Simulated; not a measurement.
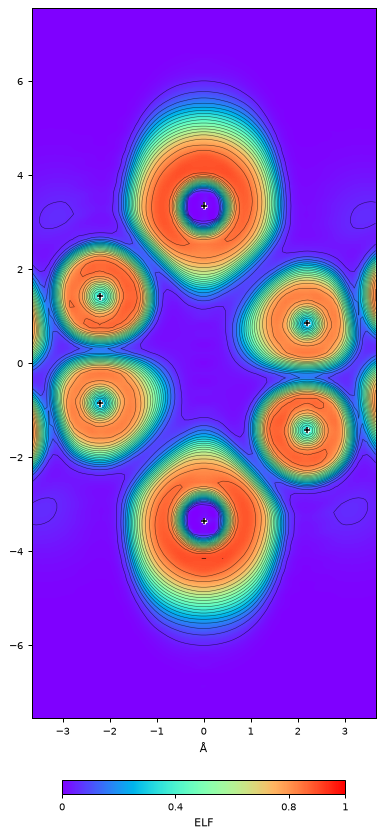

The electron localisation function on a plane through atoms (crosses mark nuclei in the plane).

All numbers below come from an electronic-structure code, DFT PBE+D3(BJ), scalar-relativistic, plane waves, PAW.

Candidates:
A. SiGe (slab), a = 3.92 Å, b = 3.92 Å, c = 18.68 Å, α = 90.00°, β = 90.00°, γ = 120.00°. 
B. YBrO (slab), a = 3.82 Å, b = 3.82 Å, c = 30.91 Å, α = 90.00°, β = 90.00°, γ = 120.00°. 

> Which candidate gave the map?

Candidate B: YBrO on the (110) plane of the calculation cell, a cut from vacuum to vacuum, which holds Br, Y and O. Y–O (2.28 Å): the ELF peaks at about 0.85 in the valence shell of O, 0.6 Å from its nucleus, and drops to about 0.15 between the two atoms: an ionic contact with no shared pair. Y–Br (2.93 Å): the ELF is about 0.30 at the midpoint and 0.10 at its lowest between the atoms: an ionic contact with no shared pair.

Wall times: PBE+D3(BJ) single point (6 atoms), 15 s; PBE+D3(BJ) relaxation (4 atoms), 52 s. They ran on one thread of Intel Xeon Platinum 8488C (Sapphire Rapids). Each time covers all that its run computed. The hosts were shared, and the program was a development build.
